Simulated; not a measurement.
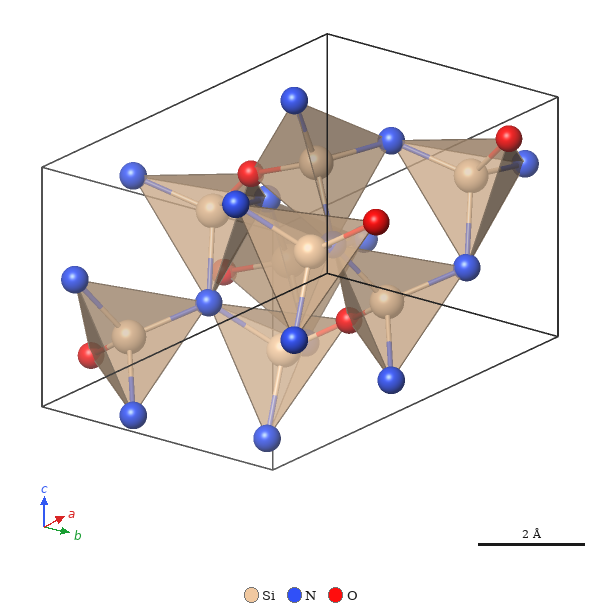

Figure 1. The structure as given in the input (polyhedral view of the cell 2 times as large as that of the calculation, set on its symmetry axes, seen at an oblique angle; polyhedra are completed across the faces of the cell).

## Field-gradient calculation, with input and output: Si2N2O

Si2N2O (Cmc2₁, 10 atoms in the cell), computed with DFT, PBE, plane waves, PAW, no spin polarisation.

The structure derives from an entry of the Crystallography Open Database. Figures and captions count atoms from 1; the log counts them from 0 in places.

### Input
```yaml
crystal:
  lattice:
    - [4.4345, -2.7465, 0.0]
    - [4.4345, 2.7465, 0.0]
    - [0.0, 0.0, 4.849]
  atoms:
    - { symbol: Si, position: [0.0278, 0.3338, 0.269] }
    - { symbol: Si, position: [0.9722, 0.6662, 0.769] }
    - { symbol: Si, position: [0.6662, 0.9722, 0.269] }
    - { symbol: Si, position: [0.3338, 0.0278, 0.769] }
    - { symbol: "N", position: [0.0913, 0.3441, 0.624] }
    - { symbol: "N", position: [0.9087, 0.6559, 0.124] }
    - { symbol: "N", position: [0.6559, 0.9087, 0.624] }
    - { symbol: "N", position: [0.3441, 0.0913, 0.124] }
    - { symbol: O, position: [0.7875, 0.2125, 0.23] }
    - { symbol: O, position: [0.2125, 0.7875, 0.73] }
kpoints:
  mp_grid: { grid: [7, 7, 6] }
scf:
  occupations: { method: fermi_dirac, width: 0.02 }
hamiltonian:
  xc: pbe
  pseudopotentials: { kind: paw, frozen_core: stored }
output:
  forces: true
  stress: true
  populations: true
  efg: { quadrupole_moments_barn: { "N": 0.02044, O: -0.02558 } }
  write_density: true
  write_potential: true
  elf: true
  volumetric_format: npy
basis:
  ecutwfc: "600 eV"
```

Machine: 4 threads of Intel Xeon (Granite Rapids), 64 GiB of memory available, shared host.

Launch command:
```bash
dft run input.yaml --threads 4 --pin off --max-ram 8192MiB --backend cpu --events-out ev --progress --plain --runs-dir out
```

### The program's output
```
Engine: dft, x86_64-unknown-linux-gnu
Pseudopotentials: kind: paw
Pseudopotential: Si, paw, valence charge 4, recommended cutoff 420 eV (normal), Si.paw
Pseudopotential: N, paw, valence charge 5, recommended cutoff 420 eV (normal), N.paw
Pseudopotential: O, paw, valence charge 6, recommended cutoff 420 eV (normal), O.paw
Functional definition: PBE
  parameter kappa = 0.804
  parameter beta = 0.06672455060314922
  exchange = pbe_x(kappa = kappa, mu = beta*pi^2/3)
  correlation = pbe_c(beta = beta)
Crystal: 10 atoms, lattice volume = 118.115 Å³
Basis set: ecut = 600 eV, 3929 PW (Γ), exchange–correlation on 90×90×80 points (8 copies of the dense FFT grid, shifted against one another)
Bands: 34, of which v1, the nominal top of the filled ones, is band 24 counted from 1 (23 counted from 0)
Symmetry: 4 space group operations
Space group: Cmc21 (ITA 36), of the structure as read, at distance tolerance 4.9e-5 Å
k-points: 64 of 294 (time reversal used)
Non-local potential: Si, projectors of the file, l = 0: 2, l = 1: 2, l = 2: 2
Non-local potential: N, projectors of the file, l = 0: 2, l = 1: 2, l = 2: 1
Non-local potential: O, projectors of the file, l = 0: 2, l = 1: 2, l = 2: 1
PAW form: soft (Blöchl's): semilocal exchange-correlation on the pseudo side does not see the compensation charge
PAW one-centre angular grid: Si, 110 points (default); XC on 64 Gauss nodes
PAW one-centre angular grid: N, 110 points (default); XC on 64 Gauss nodes
PAW one-centre angular grid: O, 110 points (default); XC on 64 Gauss nodes
Initial density: superposition of atomic densities (neutral atoms: chi_scale 0, normalization atom), corrected by the library's trained network
Initial wavefunctions: pseudopotential atomic-orbital guess
Functional: x = pbe(κ = 0.804, μ = 0.2195149727645171), c = pbe(β = 0.06672455060314922)
SCF iter   1: F=—  HF=-5224.995260 eV  |F-HF|=—  |Δ(HF+E_count)|=         —  Δρ=2.07e-3  dr2=2.24e-3  ethr=1.77e-3  ⟨swp⟩=7.4  Hψ=12098  notcnv=0  defer=6
preconditioner: auto → Resta (q_TF=auto, 2.348 Å⁻¹)  ε∞=3.5  [insulator: Δε(μ)=5.188 eV  Ē_g=15.078 eV  σ=0.020 eV  W_gap=1.00  n_scr=22 (ndim 8)  ℏωp=23.7 eV  f_vac=0.097  D(μ)=0.00/eV (n_scr^D=0)  ε∞_Penn≈3.5]
SCF iter   2: F=—  HF=-5224.996562 eV  |F-HF|=—  |Δ(HF+E_count)|=   1.30e-3  Δρ=1.05e-3  dr2=4.46e-4  ethr=4.67e-6  ⟨swp⟩=2.2  Hψ=4688  notcnv=0  defer=205
SCF iter   3: F=—  HF=-5224.996983 eV  |F-HF|=—  |Δ(HF+E_count)|=   4.20e-4  Δρ=4.20e-4  dr2=9.34e-5  ethr=9.28e-7  ⟨swp⟩=3.0  Hψ=3869  notcnv=0  defer=205
SCF iter   4: F=—  HF=-5224.996983 eV  |F-HF|=—  |Δ(HF+E_count)|=   7.80e-7  Δρ=5.79e-5  dr2=2.33e-6  ethr=1.95e-7  ⟨swp⟩=2.0  Hψ=3540  notcnv=0  defer=205
SCF iter   5: F=—  HF=-5224.996986 eV  |F-HF|=—  |Δ(HF+E_count)|=   2.71e-6  Δρ=2.26e-5  dr2=4.93e-7  ethr=4.85e-9  ⟨swp⟩=2.0  Hψ=3494  notcnv=0  defer=205
SCF iter   6: F=-5224.996987 eV  HF=-5224.996987 eV  |F-HF|=8.33e-8  |Δ(HF+E_count)|=   8.65e-7  Δρ=8.47e-6  dr2=7.89e-8  ethr=2.08e-10  ⟨swp⟩=13.9  Hψ=17288  notcnv=0
SCF 1 converged in 6 iterations: F = -5224.996987 eV  dr2 = 7.89e-8
  greatest PAW one-centre occupation: 0.861 electrons in one spin orbital (limit 2), on the O atom at site 9 (counted from 0), in its partial waves of l = 0
SCF converged after 6 iterations
Free energy (F): -5224.996987 eV
Harris-Foulkes:  -5224.996987 eV  (|F-HF|=8.33e-8)
Internal energy: -5224.996987 eV  (E = F + TS)
E sigma→0 (E₀):  -5224.996987 eV
Fermi energy:    8.055957 eV
--- Per-component energies (eV) ---
  E_band       = -79.472195
  E_kinetic    = 1081.319121
  E_local      = -2260.947258  (includes V_loc(G=0)·N_el)
  E_nonlocal   = 376.726721
  E_hartree    = 790.861649
  E_xc         = -618.503664
  E_vxc        = -694.005034  (∫ρ·V_xc dr)
  E_paw        = -2882.126121  (= ΣΔE_a)
  E_vpaw       = -164.299469  (= ΣTr[D̂ρ^β])
  E_aug_tail   = 0.001339  (compensation charges beyond the density's cutoff)
  E_ewald      = -1712.328775
  E_smearing   = -0.000000  (= −TS)
  E_closure    = 0.000000  (closes the sum)
  Σ components = -5224.996987   (vs F -5224.996987, Δ=0.00e0)
--- Forces (eV/Å), atoms counted from 1 ---
  atom   1  Si    -1.68453136    -0.74443285     1.25874113
  atom   2  Si     1.68453136     0.74443285     1.25874113
  atom   3  Si     1.68453136    -0.74443285     1.25874113
  atom   4  Si    -1.68453136     0.74443285     1.25874113
  atom   5  N     -0.54315464    -0.72245308    -1.17536132
  atom   6  N      0.54315464     0.72245308    -1.17536132
  atom   7  N      0.54315464    -0.72245308    -1.17536132
  atom   8  N     -0.54315464     0.72245308    -1.17536132
  atom   9  O      0.00000000    -0.02427962    -0.16677571
  atom  10  O      0.00000000     0.02427962    -0.16677571
  max |Σ_I F_I| component: 3.22e-5 eV/Å
--- Stress (GPa, compression-positive) ---
        3.391368       0.000000       0.000000
        0.000000      11.361634       0.000000
        0.000000       0.000000       4.247537
  P = ⅓ Tr σ = 6.3335 GPa (63.335 kbar)
--- PAW observables at the nuclei: V_zz in 10²¹ V/m², potentials from the cell's mean, atoms counted from 1 ---
  atom   1  Si V_zz =    -2.484166   η = 0.4751   by run symmetry: allowed
            electrostatic potential = -1357.401630 V   contact ρ = none
  atom   2  Si V_zz =    -2.484166   η = 0.4751   by run symmetry: allowed
            electrostatic potential = -1357.401630 V   contact ρ = none
  atom   3  Si V_zz =    -2.484166   η = 0.4751   by run symmetry: allowed
            electrostatic potential = -1357.401630 V   contact ρ = none
  atom   4  Si V_zz =    -2.484166   η = 0.4751   by run symmetry: allowed
            electrostatic potential = -1357.401630 V   contact ρ = none
  atom   5  N  V_zz =    -4.893155   η = 0.0617   by run symmetry: allowed   C_q = -2.4184 MHz
            electrostatic potential = -513.723068 V   contact ρ = none
  atom   6  N  V_zz =    -4.893155   η = 0.0617   by run symmetry: allowed   C_q = -2.4184 MHz
            electrostatic potential = -513.723068 V   contact ρ = none
  atom   7  N  V_zz =    -4.893155   η = 0.0617   by run symmetry: allowed   C_q = -2.4184 MHz
            electrostatic potential = -513.723068 V   contact ρ = none
  atom   8  N  V_zz =    -4.893155   η = 0.0617   by run symmetry: allowed   C_q = -2.4184 MHz
            electrostatic potential = -513.723068 V   contact ρ = none
  atom   9  O  V_zz =   +10.055510   η = 0.0374   by run symmetry: allowed   C_q = -6.2196 MHz
            electrostatic potential = -621.518814 V   contact ρ = none
  atom  10  O  V_zz =   +10.055510   η = 0.0374   by run symmetry: allowed   C_q = -6.2196 MHz
            electrostatic potential = -621.518814 V   contact ρ = none
--- Band table (eV; the first three rows and the last of 64) ---
  k-point 0: bands = ["-13.6279", "-13.0351", "-10.8513", "-9.1313", "-9.0977", "-8.9822", "-3.6281", "-3.2366", "-2.8695", "-0.8687", "-0.1150", "-0.0767", "0.3722", "0.9423", "1.4422", "2.3057", "2.8387", "3.2812", "3.4687", "3.6797", "3.9173", "4.3155", "4.5635", "5.4493", "10.6437", "11.8993", "12.1259", "13.0617", "13.4621", "13.9203", "14.2985", "14.2998", "14.3228", "14.9735"]
  k-point 1: bands = ["-13.5804", "-13.0661", "-10.7808", "-9.2040", "-9.1019", "-9.0725", "-3.7676", "-3.4800", "-2.4423", "-0.8825", "-0.1186", "-0.0526", "0.7061", "1.2712", "1.2787", "2.1579", "2.8335", "3.3233", "3.4996", "3.5280", "3.6612", "4.2639", "4.6852", "5.4349", "11.0138", "11.9551", "12.4629", "12.8534", "13.1688", "13.1807", "13.2790", "14.4455", "14.4692", "15.4579"]
  k-point 2: bands = ["-13.4554", "-13.1574", "-10.5629", "-9.6940", "-9.0391", "-9.0217", "-4.0222", "-3.8950", "-1.3683", "-0.7942", "-0.3087", "0.1033", "0.9441", "1.4002", "1.5228", "1.7984", "2.7557", "2.8809", "3.4453", "3.6283", "3.6530", "4.1473", "4.9718", "5.3993", "11.7816", "11.8165", "11.8273", "12.0112", "12.6519", "12.7941", "13.5476", "14.6096", "14.6706", "15.5244"]
  k-point 63: bands = ["-13.1361", "-13.1361", "-10.5805", "-10.5805", "-9.0819", "-9.0819", "-2.7153", "-2.7153", "-1.8341", "-1.8341", "0.6364", "0.6364", "0.8426", "0.8426", "1.5053", "1.5053", "2.5196", "2.5196", "3.2869", "3.2869", "4.0703", "4.0703", "4.5928", "4.5928", "11.6427", "11.6427", "12.4619", "12.4619", "13.3881", "13.3881", "13.8391", "13.8391", "15.6053", "15.6053"]
--- Löwdin populations: 10 sites ---
  site symbol       q [e]
     0     Si      2.4419
     1     Si      2.4419
     2     Si      2.4419
     3     Si      2.4419
     4      N      5.9917
     5      N      5.9917
     6      N      5.9917
     7      N      5.9917
     8      O      6.7870
     9      O      6.7870
  spilling = 0.014409 (of n_electrons = 48.000000)
```

### File populations.tsv
```
# site	symbol	l	j	q
# orbitals = lowdin
# n_electrons = 48.000000
# spilling = 0.014409
0	Si	0_3S	-	0.762648
0	Si	1_3P	-	1.679215
1	Si	0_3S	-	0.762648
1	Si	1_3P	-	1.679215
2	Si	0_3S	-	0.762648
2	Si	1_3P	-	1.679215
3	Si	0_3S	-	0.762648
3	Si	1_3P	-	1.679215
4	N	0_2S	-	1.360074
4	N	1_2P	-	4.631645
5	N	0_2S	-	1.360074
5	N	1_2P	-	4.631645
6	N	0_2S	-	1.360074
6	N	1_2P	-	4.631645
7	N	0_2S	-	1.360074
7	N	1_2P	-	4.631645
8	O	0_2S	-	1.613774
8	O	1_2P	-	5.173249
9	O	0_2S	-	1.613774
9	O	1_2P	-	5.173249
```

### File rho_z.tsv
```
# z_ang	rho[e/angstrom^3]
# format = dft-planar-average/11
# lattice	4.434500000	-2.746500000	0.000000000
# lattice	4.434500000	2.746500000	0.000000000
# lattice	0.000000000	0.000000000	4.849000000
# sites	10
# site	14	1.603515200	0.840429000	1.304381000
# site	14	7.265484800	-0.840429000	3.728881000
# site	14	7.265484800	0.840429000	1.304381000
# site	14	1.603515200	-0.840429000	3.728881000
# site	7	1.930781300	0.694315200	3.025776000
# site	7	6.938218700	-0.694315200	0.601276000
# site	7	6.938218700	0.694315200	3.025776000
# site	7	1.930781300	-0.694315200	0.601276000
# site	8	4.434500000	-1.579237500	1.115270000
# site	8	4.434500000	1.579237500	3.539770000
0.000000	2.466592e-1
0.121225	3.102182e-1
0.242450	3.899527e-1
0.363675	4.747839e-1
0.484900	5.556430e-1
0.606125	6.291099e-1
0.727350	6.868875e-1
0.848575	7.123916e-1
0.969800	6.945970e-1
1.091025	6.385927e-1
1.212250	5.586102e-1
1.333475	4.650799e-1
1.454700	3.677353e-1
1.575925	2.816342e-1
1.697150	2.196069e-1
1.818375	1.835123e-1
1.939600	1.671808e-1
2.060825	1.654570e-1
2.182050	1.769505e-1
2.303275	2.030435e-1
2.424500	2.466592e-1
2.545725	3.102182e-1
2.666950	3.899527e-1
2.788175	4.747839e-1
2.909400	5.556430e-1
3.030625	6.291099e-1
3.151850	6.868875e-1
3.273075	7.123916e-1
3.394300	6.945970e-1
3.515525	6.385927e-1
3.636750	5.586102e-1
3.757975	4.650799e-1
3.879200	3.677353e-1
4.000425	2.816342e-1
4.121650	2.196069e-1
4.242875	1.835123e-1
4.364100	1.671808e-1
4.485325	1.654570e-1
4.606550	1.769505e-1
4.727775	2.030435e-1
```

### File v_z.tsv
```
# z_ang	v_es[eV]	v_tot[eV]
# format = dft-planar-average/11
# xc	pbe
# density_cutoff_ev	2400
# datasets	Si=:simpson_from_first_knot:soft	N=:simpson_from_first_knot:soft	O=:simpson_from_first_knot:soft
# lattice	4.434500000	-2.746500000	0.000000000
# lattice	4.434500000	2.746500000	0.000000000
# lattice	0.000000000	0.000000000	4.849000000
# sites	10
# site	14	1.603515200	0.840429000	1.304381000
# site	14	7.265484800	-0.840429000	3.728881000
# site	14	7.265484800	0.840429000	1.304381000
# site	14	1.603515200	-0.840429000	3.728881000
# site	7	1.930781300	0.694315200	3.025776000
# site	7	6.938218700	-0.694315200	0.601276000
# site	7	6.938218700	0.694315200	3.025776000
# site	7	1.930781300	-0.694315200	0.601276000
# site	8	4.434500000	-1.579237500	1.115270000
# site	8	4.434500000	1.579237500	3.539770000
0.000000	7.727568e0	-5.910914e-1
0.121225	6.721982e0	-2.116728e0
0.242450	5.258494e0	-4.148567e0
0.363675	3.612614e0	-6.372160e0
0.484900	1.819003e0	-8.701955e0
0.606125	-9.896220e-2	-1.108358e1
0.727350	-1.807132e0	-1.319743e1
0.848575	-3.049305e0	-1.476724e1
0.969800	-3.720322e0	-1.559023e1
1.091025	-3.836442e0	-1.561171e1
1.212250	-3.493681e0	-1.493886e1
1.333475	-2.831279e0	-1.375861e1
1.454700	-1.864622e0	-1.213554e1
1.575925	-4.392565e-1	-9.949667e0
1.697150	1.423165e0	-7.300852e0
1.818375	3.411327e0	-4.663888e0
1.939600	5.197792e0	-2.553766e0
2.060825	6.665927e0	-1.013817e0
2.182050	7.647513e0	-7.479040e-2
2.303275	8.045685e0	1.188127e-1
2.424500	7.727568e0	-5.910914e-1
2.545725	6.721982e0	-2.116728e0
2.666950	5.258494e0	-4.148567e0
2.788175	3.612614e0	-6.372160e0
2.909400	1.819003e0	-8.701955e0
3.030625	-9.896220e-2	-1.108358e1
3.151850	-1.807132e0	-1.319743e1
3.273075	-3.049305e0	-1.476724e1
3.394300	-3.720322e0	-1.559023e1
3.515525	-3.836442e0	-1.561171e1
3.636750	-3.493681e0	-1.493886e1
3.757975	-2.831279e0	-1.375861e1
3.879200	-1.864622e0	-1.213554e1
4.000425	-4.392565e-1	-9.949667e0
4.121650	1.423165e0	-7.300852e0
4.242875	3.411327e0	-4.663888e0
4.364100	5.197792e0	-2.553766e0
4.485325	6.665927e0	-1.013817e0
4.606550	7.647513e0	-7.479040e-2
4.727775	8.045685e0	1.188127e-1
```

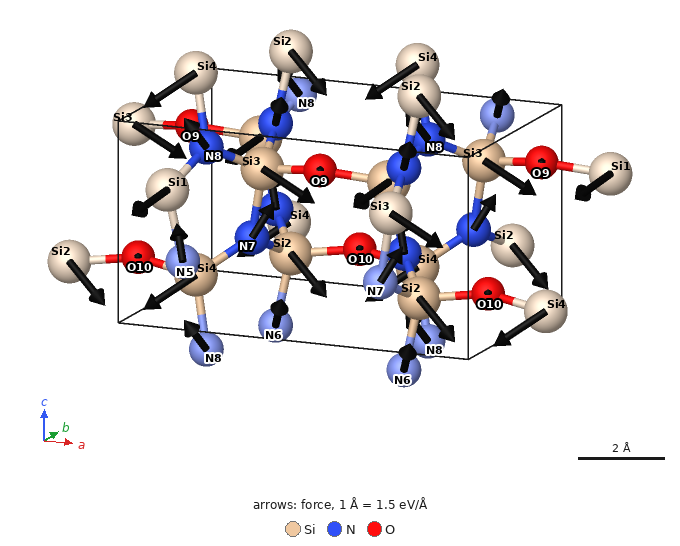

Figure 2. Forces on the atoms as black arrows (ball-and-stick view of the cell 2 times as large as that of the calculation, set on its symmetry axes, seen slightly off an axis; neighbours outside the cell are drawn fainter; atoms are numbered from 1 in the order of the input). The largest act on all 4 Si atoms (2.23 eV/Å); all 4 N atoms (1.48 eV/Å). The geometry is not a stationary point of this energy.

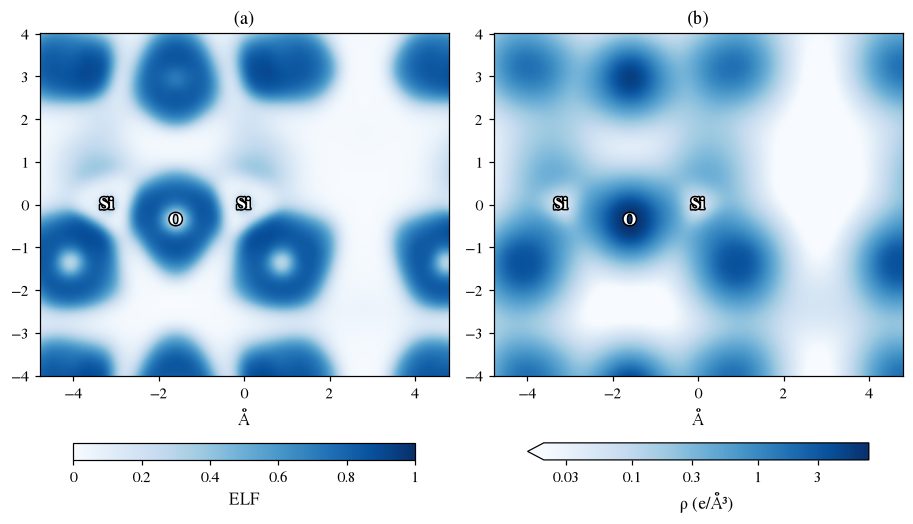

Figure 3. (a) electron localisation function; (b) valence pseudo-density on the (011) plane of the conventional cell. The plane passes through Si and O nuclei. Si–O (1.65 Å): the density is about 1.2 e/Å³ at the midpoint; the ELF peaks at about 0.85 between the atoms (a polar covalent bond). Away from the nuclei the density in this plane falls to 0.005 e/Å³ at its lowest. Core electrons are frozen (PAW), so the fields are smoothed inside the atomic spheres.

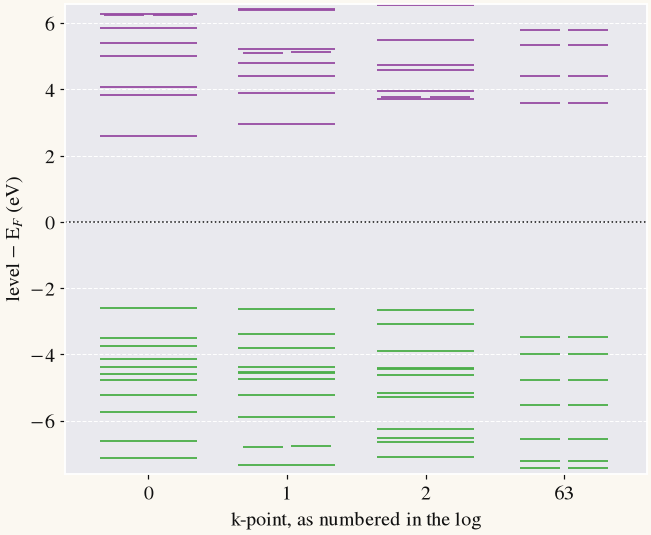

Figure 4. Kohn–Sham levels near the Fermi level (dotted) at the few k-points that the log prints; levels within 0.02 eV of each other stand side by side. Among these points the highest filled and lowest empty levels are 5.19 eV apart, which is the gap on the mesh.

### Key numbers

```tsv
quantity	value
outcome	converged
space group (tolerance 0.01 Å)	Cmc2₁ (36)
electrons treated	48
free energy	−5224.9970 eV
Fermi energy	8.056 eV
gap on the k-point mesh	5.19 eV
pressure	6.33 GPa
field gradient V_zz (10²¹ V/m²)	Si −2.48, Si −2.48, Si −2.48, Si −2.48, N −4.89, N −4.89, N −4.89, N −4.89 (the first 8 of 10 sites)
largest force (length of the vector), held atoms and coordinates included	2.231 eV/Å
wall time	7.7 s (CPU time 28 s)
peak memory	0.73 GiB
```

### Remarks

Settings chosen away from the usual ones: basis.ecutwfc = "600 eV".
